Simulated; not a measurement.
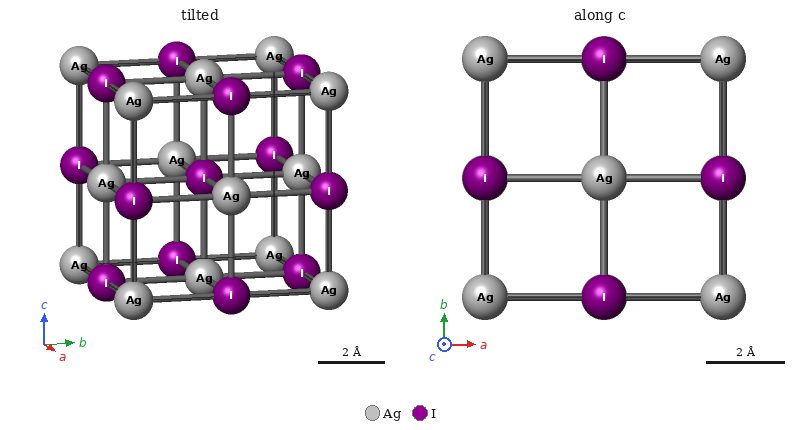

We look at a ball-and-stick model of the crystal slightly off an axis and along the c axis. Lines trace the edges of the conventional unit cell.

Its composition is AgI. The atoms follow space group Fm-3m (No. 225); the Bravais lattice is face-centred cubic. The structure type is rock salt (NaCl type). One cell contains 4 Ag, 4 I, 8 atoms in all. The neighbours of Ag are six I in an octahedral arrangement at about 3.1 Å. Each I atom has six Ag in an octahedral arrangement at about 3.1 Å around it. The bonds build a three-dimensional framework.

The cell started as a structure listed in the Materials Project. Earlier steps of the study may have refined or changed the cell and positions. It was the input of a calculation with the program.

The LDA single point behind this (2 atoms in its input) took 1.4 s (wall time) on one thread (processor not recorded). The program was a development build.
